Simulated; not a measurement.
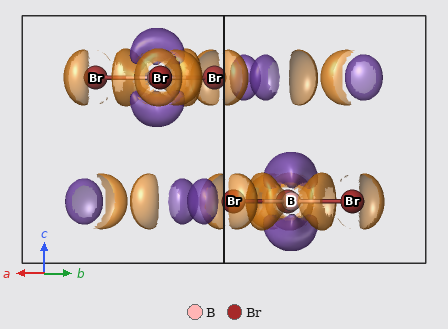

BBr₃. Density of the crystal less the sum of free-atom densities: orange surfaces at +0.03 and purple ones at −0.03 e/Å³, in the conventional cell seen along [110] (the regions close to the nuclei are left out). Cores are masked to 0.7 Å (B) and 0.8 Å (Br).

Space group P6_3/m.

Method: DFT PBE, scalar-relativistic, plane waves, PAW.

In a PAW calculation such maps are meaningful between the atoms, not at the nuclei.

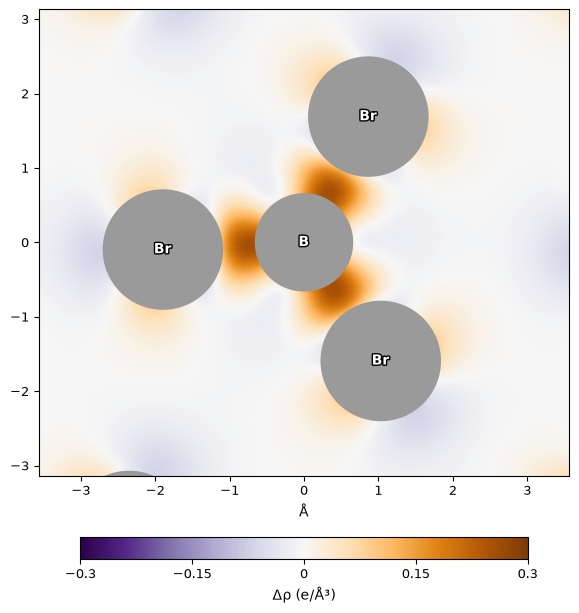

Second picture: a map on the (001) plane of the conventional cell, with grey discs over the atomic cores.

> Read the map: where is density gained and where lost?

B–Br (1.90 Å): Δρ is +0.22 e/Å³ at the midpoint, with a peak of 0.26 e/Å³ 0.7 Å from B: bond charge of a polar bond. Over the whole cell, outside the masked cores, the largest gain lies at the edge of the masked core of B, and the largest loss lies there too, in other directions. The rearranged charge, half the integral of |Δρ|, is about 0.18 e an atom. Bader charges: B +1.53 and Br −0.51 e.

The run took 52 s on 2 threads of Intel(R) Xeon(R) Platinum 8375C CPU @ 2.90GHz (Ice Lake), on a shared host, peak memory 0.6 GiB.
